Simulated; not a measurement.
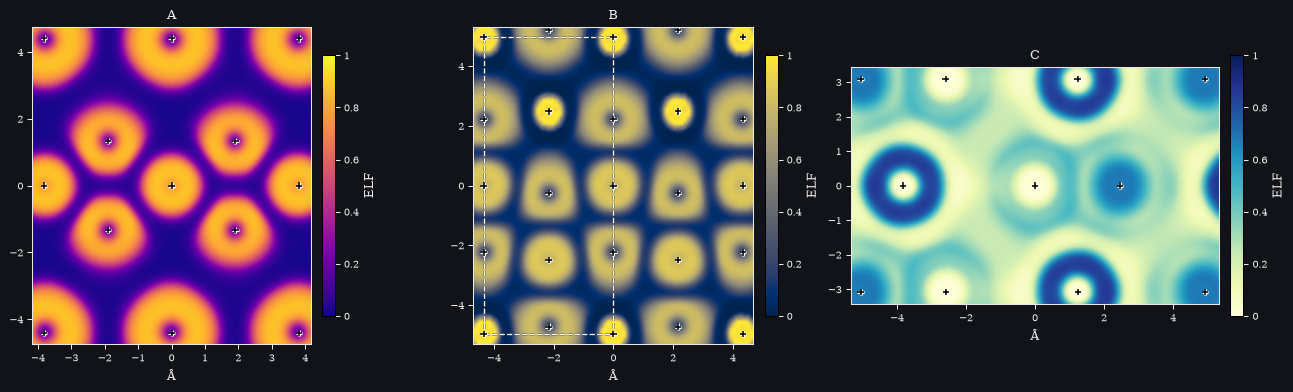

The electron localisation function of 3 systems, each on a plane through atoms (crosses mark nuclei in the plane).

Computed with an electronic-structure code, DFT PBEsol, scalar-relativistic, plane waves, PAW.

System 1: LaGe2Pt2, the (110) plane of the conventional cell. Space group P4/nmm; a structure from a database of computed crystals, not necessarily the ambient phase.

```yaml
crystal:
  lattice:
    - [4.37062, 0.00000, 0.02631]
    - [0.00000, 4.37073, 0.00000]
    - [-0.06157, 0.00000, 9.97528]
  atoms:
    - { symbol: Ge, position: [0.00010, 0.00000, 0.50000] }
    - { symbol: Ge, position: [0.99949, 0.50000, 0.12958] }
    - { symbol: Ge, position: [0.50007, 0.50000, 0.50000] }
    - { symbol: Ge, position: [0.50069, 0.00000, 0.87042] }
    - { symbol: La, position: [0.50000, 0.00000, 0.25371] }
    - { symbol: La, position: [0.00018, 0.50000, 0.74629] }
    - { symbol: Pt, position: [0.49933, 0.50000, 0.00000] }
    - { symbol: Pt, position: [0.50015, 0.00000, 0.62336] }
    - { symbol: Pt, position: [0.00003, 0.50000, 0.37664] }
    - { symbol: Pt, position: [0.00085, 0.00000, 0.00000] }
```

System 2: LuBi2ClO4, the (100) plane of the conventional cell. Space group P4/mmm.

```
Lu Bi Cl O
1.0
     3.81743    0.00000    0.00000
     0.00000    3.81743    0.00000
     0.00000    0.00000    8.81062
Lu Bi Cl O
1 2 1 4
Cartesian
  0.0000 0.0000 0.0000
  1.9087 1.9087 6.3413
  1.9087 1.9087 2.4694
  0.0000 0.0000 4.4053
  1.9087 0.0000 7.4739
  0.0000 1.9087 7.4739
  1.9087 0.0000 1.3367
  0.0000 1.9087 1.3367
```

System 3: LiLuO2, the (100) plane of the conventional cell. Space group I4₁/amd; a structure from a database of computed crystals, not necessarily the ambient phase.

```
Li Lu O
1.0
     4.34152    0.00000    0.00000
     0.00000    4.34152    0.00000
     0.00000    0.00000    9.93764
Li Lu O
4 4 8
Direct
  0.50000 0.00000 0.25000
  0.00000 0.50000 0.75000
  0.00000 0.00000 0.50000
  0.50000 0.50000 0.00000
  0.00000 0.00000 0.00000
  0.50000 0.50000 0.50000
  0.00000 0.50000 0.25000
  0.50000 0.00000 0.75000
  0.00000 0.00000 0.77486
  0.50000 0.50000 0.27486
  0.00000 0.00000 0.22514
  0.50000 0.50000 0.72514
  0.00000 0.50000 0.02486
  0.50000 0.00000 0.52486
  0.00000 0.50000 0.47514
  0.50000 0.00000 0.97514
```

Match each panel to its system.

Panel A is system 2, LuBi2ClO4: the plane holds Lu, Cl and O. Lu–O (2.33 Å): the ELF peaks at about 0.85 in the valence shell of O, 0.6 Å from its nucleus, and drops to about 0.10 between the two atoms (no shared electron pair shows on this line). Panel B is system 3, LiLuO2: the plane holds Li, Lu and O. Li–O (2.18 Å): the ELF peaks at about 0.80 in the valence shell of O, 0.6 Å from its nucleus, and falls to about 0 next to Li: a largely ionic contact. Panel C is system 1, LaGe2Pt2: the plane holds Ge, La and Pt. Ge–Pt (2.46 Å): the ELF is about 0.40 at the midpoint.

Cost: 3 timed runs behind this (PBEsol cell relaxation; inputs of 8 to 10 atoms) took 16 s to 4.1 min of wall time each, on 8 threads of various Arm Neoverse and Intel Xeon processors. Launch command: `dft run input.yaml --threads 8 --pin off --max-ram 14336MiB --backend cpu --events-out ev --progress --plain --runs-dir out`. The hosts were shared, and the program was a development build.
